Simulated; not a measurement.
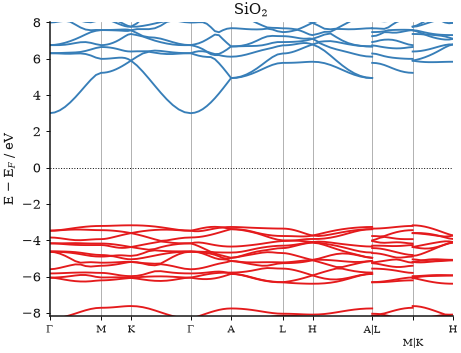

Describe the figure.

Band structure of SiO2, space group P3_221 (No. 154), 9 atoms in the cell (a = 4.917 Å, c = 5.432 Å (hexagonal axes)). RPBE, built-in PAW, no spin polarisation, no spin-orbit coupling, 6×6×5 k mesh, 420 eV cutoff, Fermi-Dirac smearing of 0.05 eV. Energies are counted from the Fermi level.

The bands leave a gap. The gap along this path is 6.17 eV and indirect, from the valence-band top at K to the conduction-band bottom at Γ; the smallest direct gap is 6.45 eV, between Γ and A. At M the top valence band lies only 0.04 eV lower. The top valence level at K is a single band, not degenerate (spin aside). The top valence band spans 0.6 eV and the lowest conduction band 2.9 eV. The direct gaps are 9.13 eV at L, 9.07 eV at K and 6.47 eV at Γ.

The PAW data sets were made with another functional. LDA, GGA and most meta-GGA functionals understate gaps. The cell is at 9 GPa in this functional.

The RPBE band structure behind this (9 atoms in its input) took 12 s of wall time on 4 threads of Arm Neoverse V2, with a peak memory of 0.57 GiB. The host was shared, so the time is rough. The program was a development build.
